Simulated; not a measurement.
Input structure:

```xyz
8
Lattice="3.4000 0.0000 0.0000 0.0000 10.7854 0.0000 0.0000 0.0000 4.4990" Properties=species:S:1:pos:R:3 pbc="T T T"
P     0.0000    9.7284    4.0941
P     1.7000    9.7284    2.6544
P     1.7000    6.4497    0.4049
P     0.0000    6.4497    1.8446
P     1.7000    4.3357    4.0941
P     0.0000    4.3357    2.6544
P     0.0000    1.0570    0.4049
P     1.7000    1.0570    1.8446
```

Summarise the structure in words.

Answer. The element is phosphorus. It belongs to space group Cmce (No. 64) and has a base-centred orthorhombic lattice. The cell holds eight atoms. The P atoms are each bonded to three P in a trigonal pyramidal arrangement at 2.23 to 2.26 Å. The bonds build P layers parallel to (010).

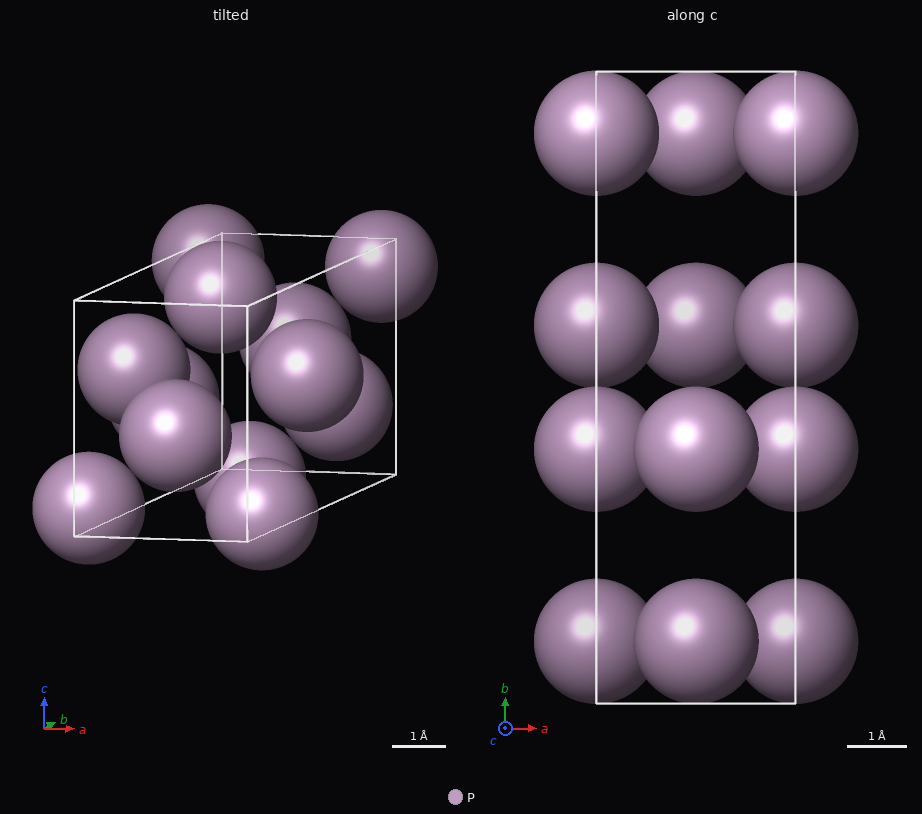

Structure drawing (space-filling), viewed slightly off an axis and along the c axis. The edges of the conventional unit cell are marked. Colours: phosphorus pink.

The cell started as a structure as deposited in the Crystallography Open Database. The cell was then strained or its atoms displaced on purpose. A calculation with the program used it as input.

At this level of theory the cell isn't at rest (stretched, at -4 GPa), so its distances can differ from those at equilibrium, the more so the softer the solid.

The LDA single point behind this (4 atoms in its input) needed 16 s on one thread (processor not recorded). The program was a development build.
